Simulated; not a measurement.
## Mo3S4 (space group R-3, No. 148): the states at the Fermi level

Input

```yaml
crystal:
  lattice:
    - [4.6, 2.65581124, 3.62666667]
    - [-4.6, 2.65581124, 3.62666667]
    - [0.0, -5.31162248, 3.62666667]
  atoms:
    - { symbol: Mo, position: [0.2129, 0.4055, 0.5504] }
    - { symbol: Mo, position: [0.5504, 0.2129, 0.4055] }
    - { symbol: Mo, position: [0.4055, 0.5504, 0.2129] }
    - { symbol: Mo, position: [0.7871, 0.5945, 0.4496] }
    - { symbol: Mo, position: [0.4496, 0.7871, 0.5945] }
    - { symbol: Mo, position: [0.5945, 0.4496, 0.7871] }
    - { symbol: S, position: [0.21711, 0.21711, 0.21711] }
    - { symbol: S, position: [0.78289, 0.78289, 0.78289] }
    - { symbol: S, position: [0.3869, 0.1318, 0.7368] }
    - { symbol: S, position: [0.7368, 0.3869, 0.1318] }
    - { symbol: S, position: [0.1318, 0.7368, 0.3869] }
    - { symbol: S, position: [0.6131, 0.8682, 0.2632] }
    - { symbol: S, position: [0.2632, 0.6131, 0.8682] }
    - { symbol: S, position: [0.8682, 0.2632, 0.6131] }
basis:
  ecutwfc: 500
kpoints:
  mp_grid: { grid: [6, 6, 6] }
hamiltonian:
  xc: r2scan
  pseudopotentials: { kind: paw }
scf:
  occupations: { method: gaussian, width: 0.05 }
output:
  forces: true
  eigenvalues: true
  eigenstates:
    nscf_kmesh: { grid: [12, 12, 12] }
    top_band: c6
    de_dk: true
    localisation: true
  stress: true
checkpoint:
  write: ck
  compress: false
  write_wavefunctions: false
  write_every: 100000
```

Run with:

```sh
dft run input.yaml --threads 4 --pin off --max-ram 9216MiB --backend cpu --events-out ev --progress --plain --runs-dir out
```

Theory: DFT r2SCAN, scalar-relativistic, plane waves, PAW; levels and slopes on a dense k mesh at the converged density. No spin polarisation. k mesh for the levels: 12×12×12. The geometry was not relaxed (largest force 0.4 eV/Å).

Part 1: The sheets

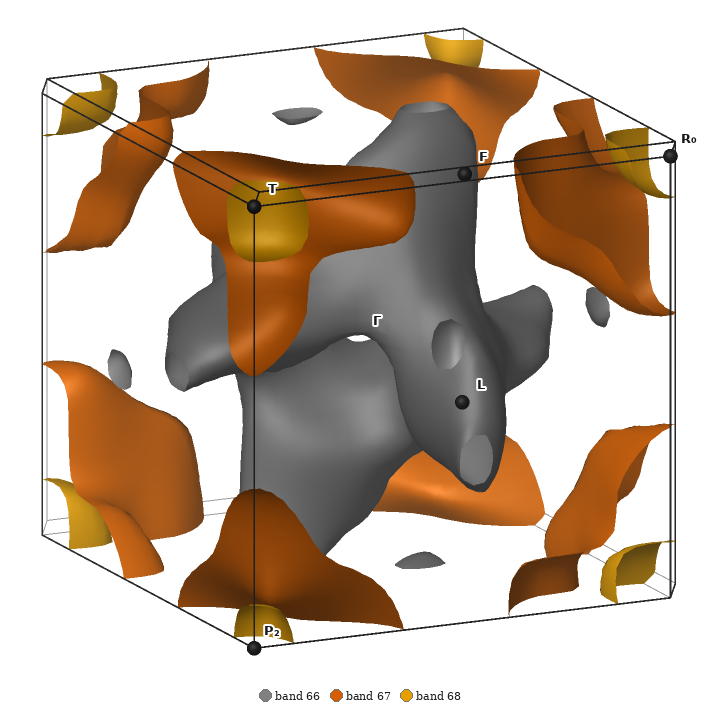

The figure shows the computed Fermi surface of this crystal. Each colour is one band. The brighter face of a sheet looks towards empty states.

Question: Summarise the topology of this Fermi surface.

Answer: Three bands cross the Fermi level; this is a three-dimensional metal. Band 65 ends within 17 meV of the level without crossing it.

Band 66: one hole pocket in a ring or shell around Γ (12 % of the zone).
Band 67: one electron pocket centred at T (11 % of the zone).
Band 68: one electron pocket centred at T (1.1 % of the zone).
A pocket cut by a face of the zone is counted once with the part on the opposite face.
The shape of the surface of band 67 changes its kind within 0.03 eV of this level, so small parts may appear, vanish, join or separate.

Part 2: Weight on the atoms

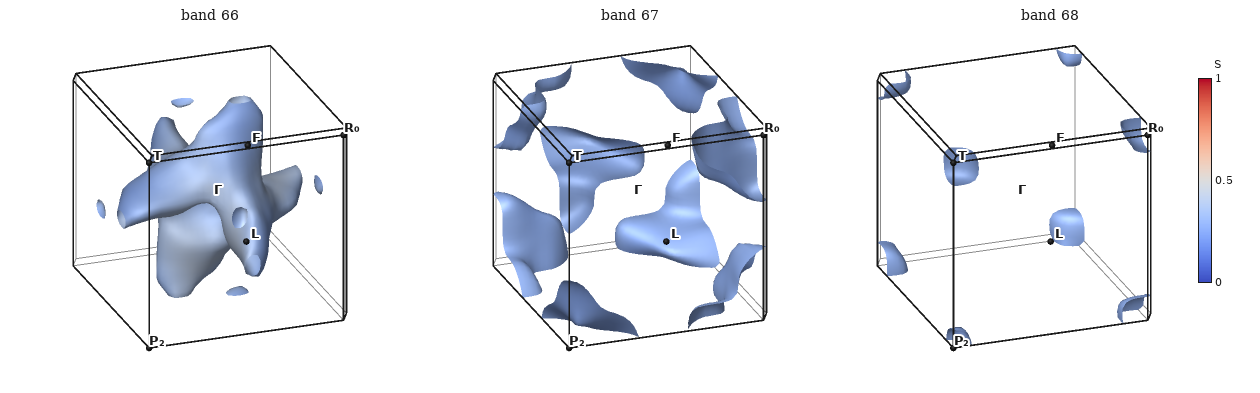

Fermi surface of this crystal, coloured by the weight of the states on S (Voronoi cells).

Question: How much S character do the sheets have, and what else?

Answer: Band 66: Mo (64 %) and S (36 %). Band 67: Mo (71 %) and S (29 %). Band 68: Mo (71 %) and S (29 %).

Part 3: Cuts and bands

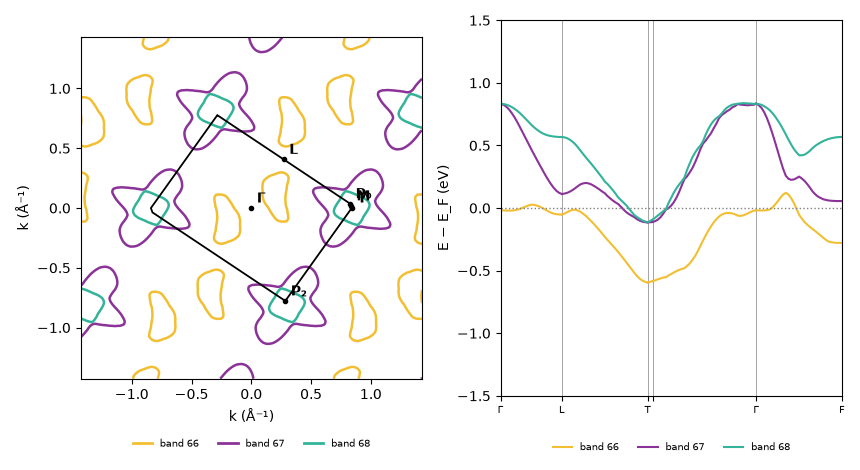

This crystal: cut through the Fermi surface in the plane through Γ, T and M, and the bands that cross the Fermi level.

Question: Give each band's level at the labelled points, in eV from the Fermi level.

Answer:
```
   band      Γ      T      L      F
band 66  −0.02  −0.59  −0.05  −0.28
band 67  +0.83  −0.11  +0.11  +0.06
band 68  +0.83  −0.11  +0.57  +0.57
```

Negative values are filled states.

Spin-orbit coupling is left out; with Mo it can split, shift or remove sheets. A band edge lies within 0.03 eV of the Fermi level, so pockets and density of states there aren't settled. Necks and pockets thinner than about two mesh steps aren't resolved, so separate pockets may in truth be joined.

The run (self-consistency and the dense mesh) took 5.9 min on 4 threads of Arm Neoverse N1, on a shared host, peak memory 3.5 GiB.
